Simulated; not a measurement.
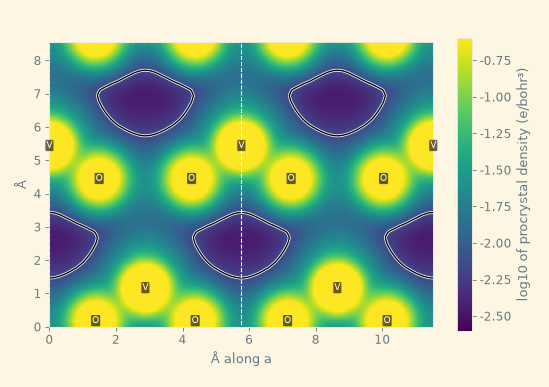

Procrystal electron density of VInO4 in space group Cmcm, computed on the section z = 0.750 (parallel to a and b; the dashed line is one cell). It is the sum of the densities of spherically averaged neutral Hartree-Fock atoms, not a self-consistent density. The black line is the 0.007 e/bohr³ contour that bounds the voids. From Rb on the atoms have core potentials, so only their outer electrons count. The usual level for crystal voids is 0.002 e/bohr³; this crystal has almost no region below it, so a higher level is used, which marks the interstitial space of lowest density.

Origin of the cell: a calculation's input that goes back to an entry of the Crystallography Open Database (an earlier step may have relaxed or displaced it).

```xyz
24
Lattice="5.7650 0.0000 0.0000 0.0000 8.5420 0.0000 0.0000 0.0000 6.5920" Properties=species:S:1:pos:R:3 pbc="T T T"
V     2.8825    7.3682    1.6480
V     2.8825    1.1738    4.9440
In    0.0000    0.0000    0.0000
In    0.0000    0.0000    3.2960
O     2.8825    6.4091    0.2861
O     2.8825    2.1329    3.5821
O     2.8825    2.1329    6.3059
O     2.8825    6.4091    3.0099
O     4.3774    8.3601    1.6480
O     1.3876    0.1819    4.9440
O     4.3774    0.1819    4.9440
O     1.3876    8.3601    1.6480
V     0.0000    3.0972    1.6480
V     0.0000    5.4448    4.9440
In    2.8825    4.2710    0.0000
In    2.8825    4.2710    3.2960
O     0.0000    2.1381    0.2861
O     0.0000    6.4039    3.5821
O     0.0000    6.4039    6.3059
O     0.0000    2.1381    3.0099
O     1.4949    4.0891    1.6480
O     4.2701    4.4529    4.9440
O     1.4949    4.4529    4.9440
O     4.2701    4.0891    1.6480
```

What share of the cell is void by this measure?

The voids take about 6.3 % of the cell (20 Å³ of 324.6 Å³) and are bounded by about 71 Å² of surface per cell.

What shape does the empty space take in three dimensions?

They are isolated pockets that do not connect across cells.

How low does the density fall, and where?

To about 0.0035 e/bohr³ near 0.00, 0.31, 0.75 (fractional), 2.0 Å from the nearest nucleus.

At what density do the voids first join through the crystal?

At about 0.0092 e/bohr³, as one-dimensional channels along [001].

Run time: the r2SCAN single point behind this (12 atoms in its input) needed 41 s (wall time) on 2 threads of Arm Neoverse V1, with a peak memory of 0.96 GiB. Command: `dft run input.yaml --threads 2 --pin off --max-ram 3584MiB --backend cpu --events-out ev --progress --plain --runs-dir out`. The host was shared, so the time is rough. The program was a development build.
